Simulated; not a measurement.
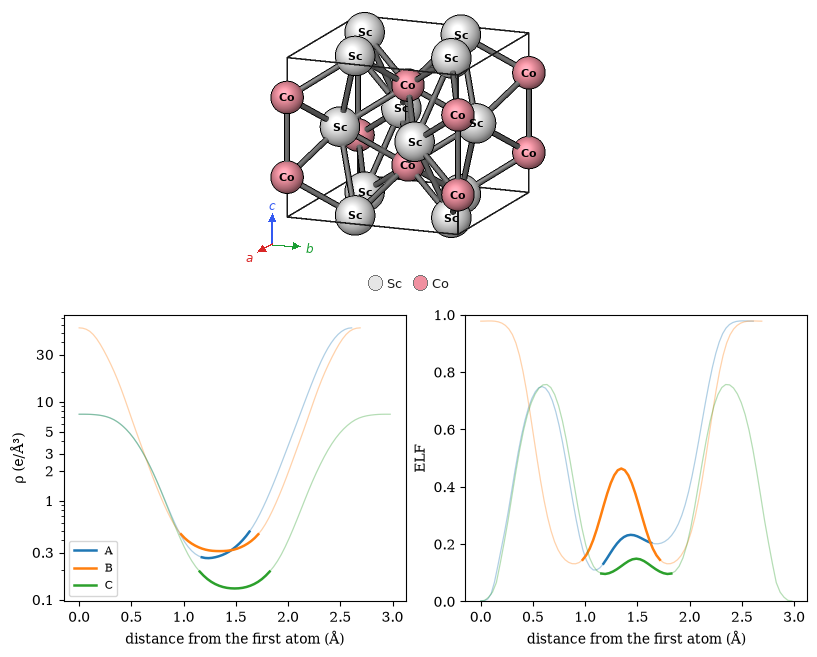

The picture shows: Sc$_{2}$Co. Valence pseudo-density and ELF along straight lines between neighbouring atoms. Thin, pale parts lie inside the atomic spheres. The structure is drawn too.

Space group I4/mcm; changed on purpose from its base cell (volume × 0.88, shape and atoms relaxed); computed pressure about 14 GPa in this cell; computed without spin polarisation.

Theory: DFT PBE, scalar-relativistic, plane waves, PAW.

In a PAW calculation such maps are meaningful between the atoms, not at the nuclei.

Which curve belongs to which contact (Co–Co, Sc–Co and Sc–Sc)? The first atom named is at distance zero.

Answer. Curve A: Sc–Co (2.61 Å): ρ is about 0.27 e/Å³ halfway; the ELF is about 0.20 at the midpoint: no localised pair shows between them. Curve B: Co–Co (2.69 Å): ρ is about 0.31 e/Å³ halfway; the ELF is about 0.45 at the midpoint. Curve C: Sc–Sc (2.98 Å): ρ at the midpoint is about 0.13 e/Å³; the ELF is about 0.15 at the midpoint: no localised pair shows between them.

The PBE fixed-volume relaxation behind this (6 atoms in its input) took 72 s on one thread of Intel Xeon Platinum 8488C (Sapphire Rapids). The command was `dft run input.yaml --threads 1 --pin off --max-ram 2560MiB --backend cpu --events-out ev --progress --plain --runs-dir out`. The host was shared with other jobs. The program was a development build.
